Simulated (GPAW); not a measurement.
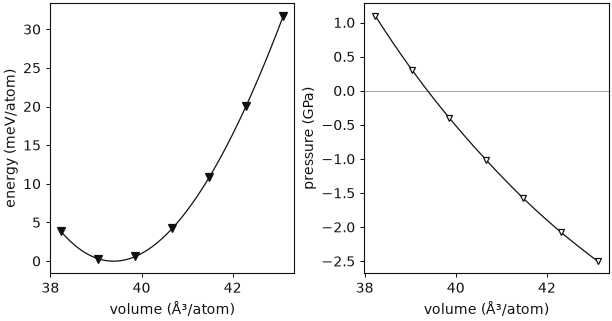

The plot gives the computed energy and pressure against volume for Pb, space group Fd-3m (No. 227).

Cell as given: a = 4.863 Å, b = 4.863 Å, c = 4.863 Å, α = 60.00°, β = 60.00°, γ = 60.00°; 2 atoms.

Method: PAW DFT in plane waves, on a grid or in atomic orbitals, no spin polarisation; energies at scaled volumes of the given cell, shape and fractions fixed, counted from the fit's minimum, third-order Birch-Murnaghan fit (GPAW 26.7.0). Level: LDA.

k mesh 7×7×7; occupations Fermi–Dirac; smearing width 0.05 eV; potentials GPAW PAW data sets (gpaw data 1.2.1); wave cutoff 600 eV; program settings basis pw.

Give the values behind the plot as a table.

| volume (Å³/atom) | energy (meV/atom) | pressure (GPa) |
| --- | --- | --- |
| 38.23 | 3.85 | 1.10 |
| 39.05 | 0.32 | 0.30 |
| 39.86 | 0.59 | −0.40 |
| 40.67 | 4.22 | −1.02 |
| 41.49 | 10.84 | −1.58 |
| 42.30 | 20.11 | −2.07 |
| 43.11 | 31.72 | −2.50 |

Limits of the calculation: spin-orbit coupling left out, heavy elements.

Timing: the LDA equation of state behind this (2 atoms in its input) took 2.2 min on one thread of Arm Neoverse V2. The host was shared, so the time is rough.
